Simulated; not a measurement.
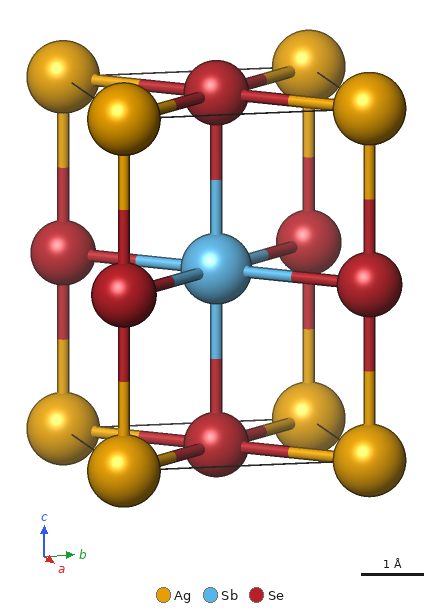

The starting point is a symmetric starting cell of AgSbSe₂. Style: ball-and-stick. Shown: the cell of the calculation, slightly off an axis.

All numbers below come from DFT PBEsol, scalar-relativistic, plane waves, PAW. Set-up: plane-wave cutoff 420 eV; k-point mesh 10 × 10 × 8; occupations gaussian; smearing width 0.1 eV; no spin polarisation.

The variant: The cell is strained by −3.9 % along c and +2.0 % across it (volume 0.0 %), the atoms keeping their fractional coordinates. No relaxation follows. The starting cell wasn't computed here and needn't be at equilibrium, so the pressure needn't be due to the change alone.

Input
```yaml
crystal:
  lattice:
    - [4.1787444205, 0.0, 0.0]
    - [0.0, 4.1787444205, 0.0]
    - [0.0, 0.0, 5.551834075]
  atoms:
    - { symbol: Ag, position: [0.0, 0.0, 0.0] }
    - { symbol: Sb, position: [0.5, 0.5, 0.5] }
    - { symbol: Se, position: [0.0, 0.0, 0.5] }
    - { symbol: Se, position: [0.5, 0.5, 0.0] }
basis:
  ecutwfc: 420
kpoints:
  mp_grid: { grid: [10, 10, 8] }
hamiltonian:
  xc: pbesol
scf:
  occupations: { method: gaussian, width: 0.1 }
output:
  forces: true
  stress: true
  eigenvalues: true
```

Command:
```bash
dft run input.yaml --threads 1 --pin off --max-ram 1331MiB --backend cpu --events-out ev --progress --plain --runs-dir out
```

What does the calculation give for the changed structure?

The pressure is −3.7 GPa (not all of it need come from the change, since the unchanged cell can be under pressure at this level too). The principal stresses (compression positive) are −1.5 GPa along c and −4.8 GPa across it. All forces vanish by symmetry. Near-neighbour distances before and after: Ag–Se 2.894 → 2.776 to 2.955 Å, Sb–Se 2.894 → 2.776 to 2.955 Å. The space group stays P4/mmm (No. 123).

Drawn alike, the variant:

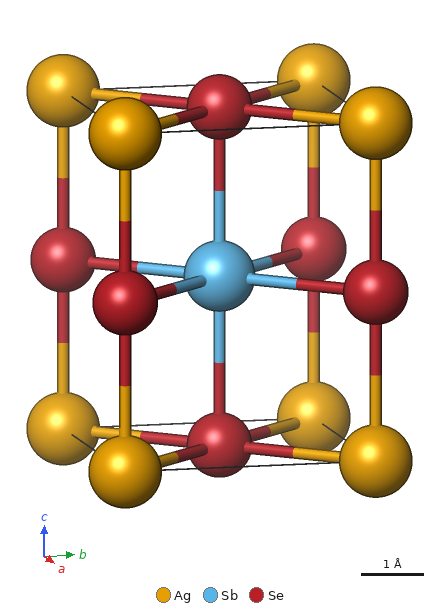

Timing: the PBEsol single point behind this (4 atoms in its input) took 43 s of wall time on one thread (processor not recorded). The program was a development build.
